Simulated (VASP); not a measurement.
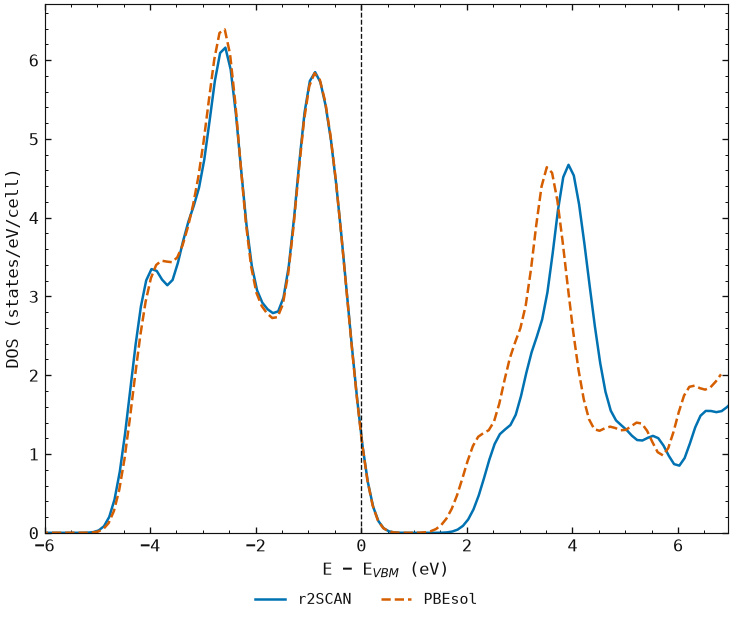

Total densities of states of cubic perovskite-type BaTiO3, space group Pm-3m, 5 atoms in the cell (cubic a = 3.983 Å), by two methods on the same cell. The DOS curves are built from the levels of the k mesh with Gaussians 0.55 eV wide, which also blur the band edges; ripples of that width can come from the mesh. Each is counted from its own valence-band top.

> How do the methods compare?

r2SCAN gives a gap of 2.17 eV and PBEsol gives a gap of 1.73 eV.

Settings. r2SCAN: VASP PAW PBE potentials, release 64 (Ba_sv, Ti_sv, O), no spin polarisation, no spin-orbit coupling, 8×8×8 k mesh, 520 eV cutoff, Gaussian smearing of 0.02 eV (VASP). PBEsol: VASP PAW PBE potentials, release 64 (Ba_sv, Ti_sv, O), no spin polarisation, no spin-orbit coupling, 8×8×8 k mesh, 520 eV cutoff, Gaussian smearing of 0.02 eV (VASP).

Gaps are the smallest over all k points computed. The cell is at 0 GPa in PBEsol and 4 GPa in r2SCAN. The PAW data sets were made with another functional. LDA, GGA and most meta-GGA functionals understate gaps. BaTiO3 is cubic only at high temperature; at room temperature it is distorted. The cell was derived from a database entry in an earlier step, so it needn't be the measured one.

Wall times with 5 atoms in the input: PBEsol band structure, 67 s; r2SCAN band structure, 5.1 min. They ran on one MPI rank of AMD EPYC 9R14 (Zen 4). Launch command: `mpirun -np 1 vasp_std > vasp.out`. This isn't a like-for-like benchmark. The hosts were shared with other jobs.
